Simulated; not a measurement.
A periodic structure is given below.

```
CELL_PARAMETERS angstrom
4.05000 0.00000 0.00000
-2.02500 3.50740 0.00000
0.00000 0.00000 4.89000
ATOMIC_POSITIONS crystal
Ga 0.00000 0.00000 0.00000
Ga 0.33333 0.66667 0.62500
Ga 0.66667 0.33333 0.37500
Ni 0.33333 0.66667 0.13800
Ni 0.66667 0.33333 0.86200
```

### What crystal do these data define?

The formula is Ga3Ni2. Its lattice is primitive hexagonal, its space group P-3m1 (No. 164). There are 5 atoms in the cell: 3 Ga, 2 Ni. By contacts within bonding range, the coordination numbers are Ga 6 to 8 (mean 7.3) and Ni 11.

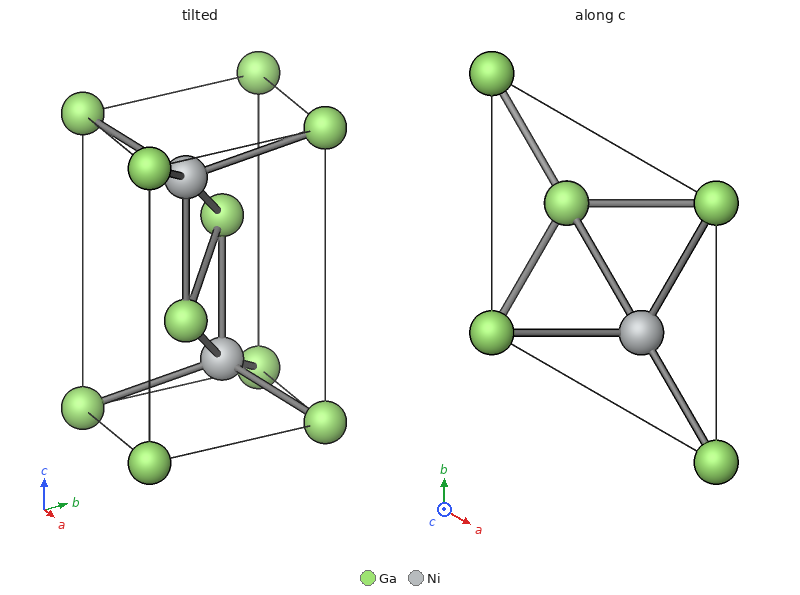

A ball-and-stick picture of a crystal structure, seen slightly off an axis and along the c axis. Lines trace the edges of the conventional unit cell.

Origin of the cell: a structure as deposited in the Crystallography Open Database. Earlier steps of the study, as a rule a relaxation of our own, may have changed the cell and positions, so they can lie some per cent off the listed ones. A calculation with the program used it as input.

At this level of theory the run's own cell isn't at rest (force components up to 0.8 eV/Å), so its distances can differ from those at equilibrium, the more so the softer the solid.

Timing: a run of the PBEsol single point behind this (5 atoms in its input) took 30 s on one thread of Arm Neoverse N1, with a peak memory of 0.42 GiB. The command was `dft run input.yaml --threads 1 --pin off --max-ram 2560MiB --backend cpu --events-out ev --progress --plain --runs-dir out`. The host was shared, and the program was a development build.
